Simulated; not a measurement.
**Geometry relaxation of VW₁₅Se₃₂ (charge −1) (part 4 of 4)**

VW₁₅Se₃₂ (defect cell, 48 atoms in the cell, total charge −1); DFT PBE+D3(BJ), scalar-relativistic, plane waves, PAW, spin-polarised; cutoff 420 eV, 2×2×2 k-mesh, Gaussian smearing of 0.01 eV, collinear spins. The structure derives from a Materials Project entry. It belongs to a series of runs on one base structure; here: V on a W site (a), charge -1, atoms relaxed at the host's cell.

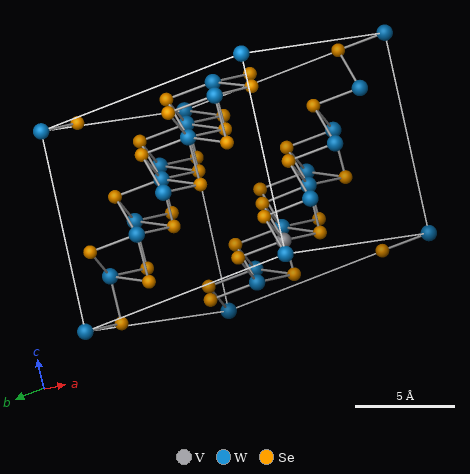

Fig. 1: The geometry at step 3 of the log (ball-and-stick view of the cell of the calculation, seen at an oblique angle).

**Input**
```yaml
crystal:
  lattice:
    - [1.6395048625, 8.5191171635, 7.0056146714]
    - [8.1975243127, -2.8397057211, -7.0056146714]
    - [-8.1975243127, 2.8397057211, -7.0056146714]
  atoms:
    - { symbol: V, position: [0.3754713417, 0.2504713417, 0.125], spin: 2.0 }
    - { symbol: W, position: [0.2500706296, 0.5000552664, 0.7500153632] }
    - { symbol: W, position: [0.2493459244, 0.9992178006, 0.2501281239] }
    - { symbol: W, position: [0.4999953859, 0.5003378122, -0.0003424264] }
    - { symbol: W, position: [0.499824584, 0.9999812992, 0.4998432848] }
    - { symbol: W, position: [0.7501380144, 0.9999812992, 0.7501567152] }
    - { symbol: W, position: [-0.0009103233, 0.9992178006, -0.0001281239] }
    - { symbol: W, position: [0.3750079513, 0.7500079513, 0.625] }
    - { symbol: W, position: [0.6246153939, 0.7498180591, 0.8747973348] }
    - { symbol: W, position: [0.6258453372, 0.250099117, 0.3757462202] }
    - { symbol: W, position: [0.8748487678, 0.7498487678, 0.125] }
    - { symbol: W, position: [0.8753285048, 0.2503285048, 0.625] }
    - { symbol: W, position: [0.1243528968, 0.250099117, 0.8742537798] }
    - { symbol: W, position: [0.7506802386, 0.5003378122, 0.2503424264] }
    - { symbol: W, position: [3.99032e-05, 0.5000552664, 0.4999846368] }
    - { symbol: W, position: [0.1250207243, 0.7498180591, 0.3752026652] }
    - { symbol: Se, position: [0.3340851081, 0.2138736223, 0.8847351574] }
    - { symbol: Se, position: [0.2083896483, 0.4630166974, 0.5046270491] }
    - { symbol: Se, position: [0.2117932313, 0.9691453595, 0.0073521282] }
    - { symbol: Se, position: [0.4581045732, 0.4626955708, 0.7544432963] }
    - { symbol: Se, position: [0.4583205359, 0.9633258564, 0.2546345478] }
    - { symbol: Se, position: [0.7084163326, 0.9632470423, 0.5048307097] }
    - { symbol: Se, position: [0.9586913087, 0.9633258564, 0.7550053205] }
    - { symbol: Se, position: [0.333368105, 0.7129576792, 0.3796215661] }
    - { symbol: Se, position: [0.5833361131, 0.7129576792, 0.6295895743] }
    - { symbol: Se, position: [0.5791384649, 0.2138736223, 0.1297885142] }
    - { symbol: Se, position: [0.8332515914, 0.7128088519, 0.8797023639] }
    - { symbol: Se, position: [0.8335846222, 0.2131048404, 0.3794970139] }
    - { symbol: Se, position: [0.0836078265, 0.2131048404, 0.6295202182] }
    - { symbol: Se, position: [0.7080494722, 0.4628653664, 0.0048158942] }
    - { symbol: Se, position: [0.9582522746, 0.4626955708, 0.2545909977] }
    - { symbol: Se, position: [0.083106488, 0.7128088519, 0.1295572605] }
    - { symbol: Se, position: [0.333368105, 0.9537465388, 0.6204104257] }
    - { symbol: Se, position: [0.2117932313, 0.2044411031, 0.2426478718] }
    - { symbol: Se, position: [0.2083896483, 0.7037625992, 0.7453729509] }
    - { symbol: Se, position: [0.4583205359, 0.2036859882, 0.4949946795] }
    - { symbol: Se, position: [0.4581045732, 0.7036612769, 0.9954090023] }
    - { symbol: Se, position: [0.7080494722, 0.703233578, 0.2451841058] }
    - { symbol: Se, position: [0.9582522746, 0.7036612769, 0.4955567037] }
    - { symbol: Se, position: [0.3340851081, 0.4493499507, 0.1202114858] }
    - { symbol: Se, position: [0.5791384649, 0.4493499507, 0.3652648426] }
    - { symbol: Se, position: [0.5833361131, 0.9537465388, 0.8703784339] }
    - { symbol: Se, position: [0.8335846222, 0.4540876083, 0.6204797818] }
    - { symbol: Se, position: [0.8332515914, 0.9535492275, 0.1204427395] }
    - { symbol: Se, position: [0.083106488, 0.9535492275, 0.3702976361] }
    - { symbol: Se, position: [0.7084163326, 0.203585623, 0.7451692903] }
    - { symbol: Se, position: [0.9586913087, 0.2036859882, 0.9953654522] }
    - { symbol: Se, position: [0.0836078265, 0.4540876083, 0.8705029861] }
  host:
    lattice:
      - [3.2790097251, 0.0, 0.0]
      - [-1.6395048626, 2.8397057211, 0.0]
      - [0.0, 0.0, 7.0056146714]
    atoms:
      - { symbol: W, position: [0.0, 0.0, 0.0] }
      - { symbol: Se, position: [0.3333333333, 0.6666666667, 0.2405572697] }
      - { symbol: Se, position: [0.3333333333, 0.6666666667, 0.7594427303] }
total_charge: -1
basis:
  ecutwfc: 420
  xc_grid: 2
kpoints:
  mp_grid: { grid: [2, 2, 2], shift: [0.5, 0.5, 0.5] }
hamiltonian:
  xc: pbe
  dispersion: d3bj
scf:
  occupations: { method: gaussian, width: 0.01 }
output:
  forces: true
  stress: false
  eigenvalues: true
  populations: true
  charged_corrections:
    defect_position: [0.375, 0.25, 0.125]
    epsilon: [[14.1909, 0.0, 0.0], [0.0, 14.1909, 0.0], [0.0, 0.0, 5.3021]]
  write_density: true
  write_potential: true
  elf: true
  volumetric_format: npy
magnetization:
  spin_polarized: true
relax:
  adjacent_minimum: "off"
  f_tol: 0.025
  max_steps: 45
```

Launch command:
```bash
dft run input.yaml --threads 4 --pin off --max-ram 10240MiB --backend cpu --events-out ev --progress --plain --runs-dir out
```

**Summary**

| quantity | value |
| --- | --- |
| outcome | converged |
| electrons treated | 736 |
| free energy | −333730.6130 eV |
| Fermi energy | 12.056 eV |
| gap on the k-point mesh | 1.22 eV |
| net moment of the cell | 0.00 μB |
| integrated absolute moment | 0.00 μB |
| final volume | 1043.72 Å³ |
| largest force (length of the vector) at the end | 0.003 eV/Å |
| hardware | 4 threads of Intel Xeon (Granite Rapids), 32 GiB of memory available, shared host |
| wall time | 9.3 min (CPU time 36 min) |
| peak memory | 5.9 GiB |

Notes on the run: starting moments were lost or changed. The cell is charged and computed with a neutralising background, so its energy and pressure depend on the cell and aren't those of a real crystal. Semilocal DFT without U tends to delocalise the d electrons of such compounds and to underestimate the gap. Spin–orbit coupling is left out, which matters for W.
